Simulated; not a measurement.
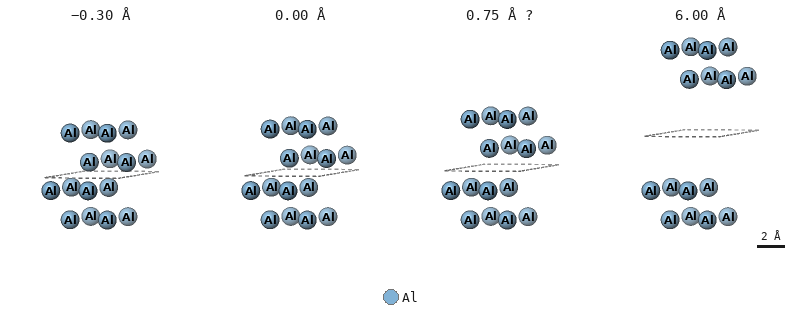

Energy scan for solid Al (Fm-3m), in which the crystal is pulled apart rigidly along the normal of the (1 1 1) plane of the conventional cell, at a cut between a plane of Al below and one of Al above, 2.30 Å apart. One cut stands in each cell, which starts 13.8 Å high; nothing is relaxed, and the dashed outline marks the cut. The picture is a spheres-only view of the layers on both sides of the cut, seen from the side, nearly along the cut plane.

Method: DFT PBE+D3(BJ), scalar-relativistic, plane waves, PAW. (plane-wave cutoff 420 eV; k-point mesh 24 × 24 × 5; occupations gaussian; smearing width 0.15 eV; no spin polarisation). Energies (free energies at the smearing named) are counted from the relaxed crystal.

| opening (Å) | ΔE per area (J/m²) |
| --- | --- |
| −0.30 | 0.418 |
| −0.15 | 0.090 |
| 0.00 | 0.000 |
| 0.25 | 0.153 |
| 0.50 | 0.476 |
| 0.75 | ? |
| 1.00 | 1.154 |
| 1.50 | 1.653 |
| 2.00 | 1.968 |
| 3.00 | 2.254 |
| 4.50 | 2.370 |
| 6.00 | 2.406 |

Fill in the missing row.

A straight line between the two neighbours gives 0.815 J/m². A cubic through the four nearest rows (0.25, 0.50, 1.00, 1.50) gives, with Lagrange weights, (−0.2000)(0.153) + (0.7500)(0.476) + (0.5000)(1.154) + (−0.0500)(1.653) = 0.821 J/m². The calculation gives 0.829 J/m², so the cubic is 0.008 J/m² too low and the straight line 0.014 J/m² too low, as the curve bends downwards here.

The whole profile:

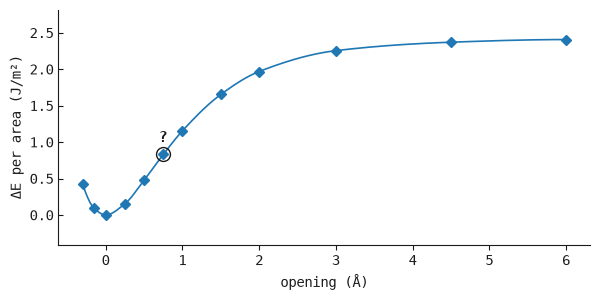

Timing: 12 of the runs behind this (PBE+D3(BJ) single point; inputs of 6 atoms) took 4.9 to 8.3 s of wall time each (median 6.5 s), on 2 threads of Intel Xeon 6975P-C (Granite Rapids). Launch command: `dft run input.yaml --threads 2 --pin off --max-ram 5120MiB --backend cpu --events-out ev --progress --plain --runs-dir out`. The hosts were shared, and the program was a development build.
